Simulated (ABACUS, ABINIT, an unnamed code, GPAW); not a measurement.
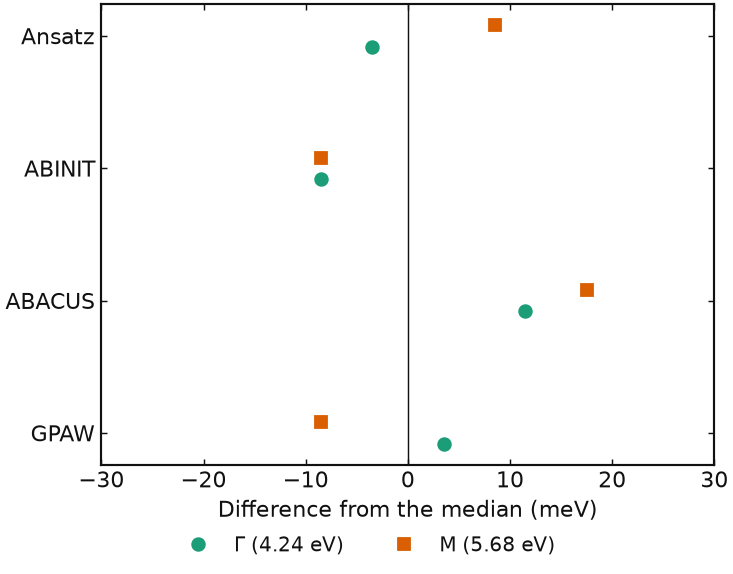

Lowest conduction level at each named k point, counted from the valence-band top at Γ, for wurtzite AlN, space group P6_3mc, 4 atoms in the cell; a = 3.113 Å, c = 4.981 Å (hexagonal axes). Four programs ran LDA (no spin polarisation, no spin-orbit coupling) on the same cell and 8×8×5 k mesh. The plot shows each result less the median of the plane-wave runs, which the legend gives.

**What spread should one expect between these programs?**

The plane-wave programs (unnamed code, ABINIT, ABACUS and GPAW) agree within 27 meV at these points.

```
program         kind  valence electrons  Γ (eV)  M (eV)
   GPAW  plane waves                 16   4.245   5.668
 ABACUS  plane waves                 16   4.253   5.694
 ABINIT  plane waves                 16   4.233   5.668
 unnamed  plane waves                 16   4.238   5.685
```

Settings. the program's PAW data sets (release 1.2.1) made for this functional, 600 eV cutoff, Fermi-Dirac smearing of 0.05 eV (GPAW). PseudoDojo NC SR 0.4.1 LDA stringent, 1143 eV cutoff, Fermi-Dirac smearing of 0.05 eV (ABACUS 3.10.1). JTH PAW LDA v2.0, 680 eV cutoff, Fermi-Dirac smearing of 0.05 eV (ABINIT). Unnamed-code PAW, 420 eV cutoff, fixed occupations (unnamed code).

LDA, GGA and most meta-GGA functionals understate gaps. The unnamed code: the PAW data sets were made with another functional.

Wall-clock: LDA phonon run in the unnamed code, 22 s on 2 threads. Time covers all that its run computed. The hosts were shared, and the unnamed code was a development build.
